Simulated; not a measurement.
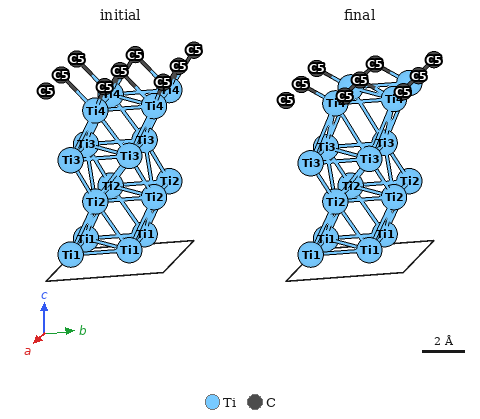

The structure of a slab of composition Ti$_{4}$C (cut from the P6_3/mmc phase) before (left) and after (right) a constrained relaxation, at one scale.

A ball-and-stick model of the 2 × 2 repeat of the cell, outlined in the plane, without the vacuum, seen slightly off an axis.

Case: C put at a hollow Ti-Ti-Ti site. The slab is the (0 0 1) face of Ti with C on it. 2 atoms are held fixed.

The calculation used DFT r2SCAN, scalar-relativistic, plane waves, PAW.

The input:
```yaml
crystal:
  lattice:
    - [2.9357969433, 0.0, 0.0]
    - [-1.4678984717, 2.5424747333, 0.0]
    - [0.0, 0.0, 25.9542893605]
  atoms:
    - { symbol: Ti, position: [0.6666666667, 0.3333333333, 0.3274988531] }
    - { symbol: Ti, position: [0.3333333333, 0.6666666667, 0.4168134331] }
    - { symbol: Ti, position: [0.6666666667, 0.3333333333, 0.5098111432] }
    - { symbol: Ti, position: [0.3333333333, 0.6666666667, 0.592827389] }
    - { symbol: C, position: [0.0, 0.0, 0.6567859885] }
basis:
  ecutwfc: 500
kpoints:
  mp_grid: { grid: [12, 12, 1] }
hamiltonian:
  xc: r2scan
scf:
  occupations: { method: gaussian, width: 0.1 }
output:
  forces: true
  eigenvalues: true
  write_density: true
  write_potential: true
  elf: true
  volumetric_format: npy
relax:
  adjacent_minimum: "off"
  f_tol: 0.03
  max_steps: 70
  constraints: [{ sites: [0, 1] }]
efield:
  axis: 3
  dipole_correction: true
  ramp_width: 0.04
```

Launched with:
```bash
dft run input.yaml --threads 1 --pin off --max-ram 2560MiB --backend cpu --events-out ev --progress --plain --runs-dir out
```

Question: Describe what moved and what it gained.

Answer: The largest move is that of C5, 0.47 Å along the normal (−c). Largest moves by element: C 0.47 Å, Ti 0.36 Å. The cell stays as it was. Among the contacts that change: Ti4–C5 2.372 → 1.887 Å, Ti3–Ti4 2.741 → 3.156 Å, Ti2–Ti3 2.949 → 2.828 Å. Among the angles between lasting bonds that change: Ti4–C5–Ti4 76.4° → 102.1°. After 5 geometry steps the energy has fallen by 1.898 eV per cell of the calculation. Largest force component left free by the constraints: 3.4 eV/Å at the start, 0.0084 eV/Å at the end.

Limits of the set-up: the periodic images lie only 2.9 Å apart, so the values are limited by the cell's size.

The r2SCAN relaxation behind this (5 atoms in its input) needed 3 min of wall time on one thread of Arm Neoverse V2, with a peak memory of 0.89 GiB. The host was shared with other jobs. The program was a development build.
